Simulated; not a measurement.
```
CELL_PARAMETERS angstrom
4.06900 0.00000 0.00000
0.00000 4.06900 0.00000
0.00000 0.00000 4.06900
ATOMIC_POSITIONS crystal
Y 0.00000 0.00000 0.00000
Pt 0.00000 0.50000 0.50000
Pt 0.50000 0.00000 0.50000
Pt 0.50000 0.50000 0.00000
```

Space group Pm-3m; the calculation finds a residual pressure of about 8 GPa at this fixed cell.

Computed with DFT PBE, scalar-relativistic, plane waves, PAW.

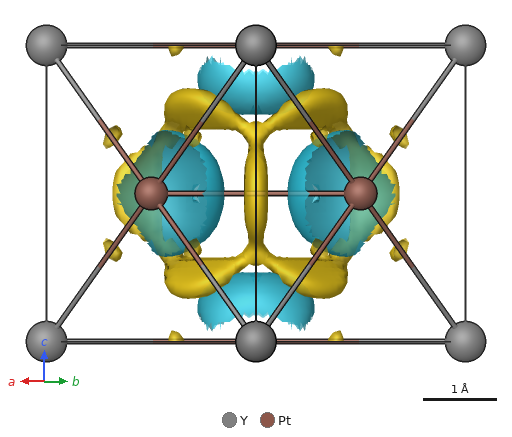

YPt₃. Bonding charge density, ρ(crystal) − Σ ρ(neutral atoms): yellow surfaces at +0.04 and cyan ones at −0.04 e/Å³, in the conventional cell seen along [110] (the regions close to the nuclei are left out). Cores are masked to 1.0 Å (Y) and 0.9 Å (Pt).

The plotted fields are those of the smooth pseudo-waves, so they aren't physical inside the PAW spheres.

Question: Describe the bonding charge.

Answer: Pt–Pt (2.88 Å): Δρ is +0.05 e/Å³ at the midpoint.
- Pt–Y (2.88 Å): Δρ is +0.02 e/Å³ at the midpoint.
- Over the whole cell, outside the masked cores, the largest gain, 0.05 e/Å³, lies 1.4 Å from a platinum nucleus, and the largest loss lies at the edge of the masked core of Pt.
- In all about 0.26 e an atom is rearranged against the free atoms.
- Bader charges: Y +1.70 and Pt −0.57 e. Among metals such charges hang on how the charge between the atoms is shared out.

The run behind this (4 atoms in its input) needed 33 s (wall time) on one thread of Arm Neoverse N1, with a peak memory of 0.37 GiB. Launch command: `dft run input.yaml --threads 1 --pin off --max-ram 2560MiB --backend cpu --events-out ev --progress --plain --runs-dir out`. The host was shared, and the program was a development build.
